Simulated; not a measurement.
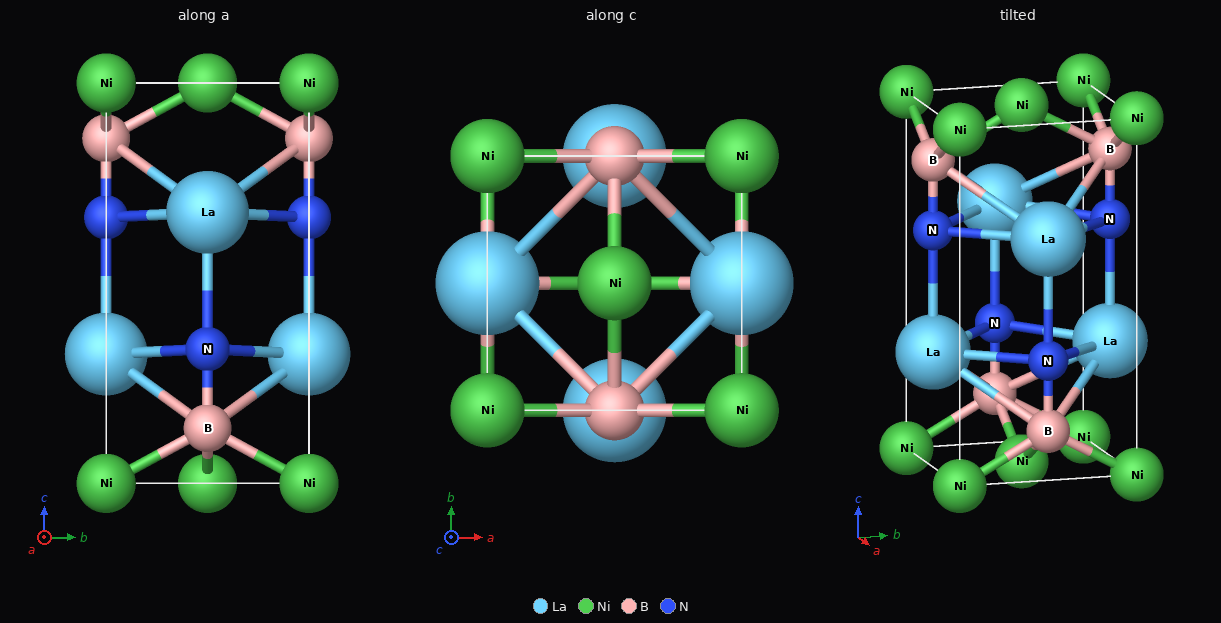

Figure: ball-and-stick view along the a axis, along the c axis and slightly off an axis. Lines trace the edges of the conventional unit cell.

A stick is drawn for B–La up to 3.72 Å, B–N up to 1.80 Å, B–Ni up to 2.66 Å, La–N up to 3.15 Å (cut-off distances).

### What is the formula unit?

LaNiBN. The cell holds 2 La, 2 Ni, 2 B, 2 N, counting shared atoms by their share.

### What are the crystal system and the lattice centring?

Primitive tetragonal.

### Give the space group.

P4/nmm (No. 129), with La on 2c, Ni on 2a, B on 2c and N on 2c.

### What extended units do the bonds make?

The bonds build a three-dimensional framework.

The structure comes from a structure as deposited in the Crystallography Open Database. Atoms and cell were optimised with DFT PBEsol, scalar-relativistic, plane waves, PAW.

Cost: the PBEsol cell relaxation behind this (8 atoms in its input) needed 21 s on 8 threads of Intel Xeon Platinum 8259CL (Skylake/Cascade Lake), with a peak memory of 0.79 GiB. The host was shared, so the time is rough. The program was a development build.
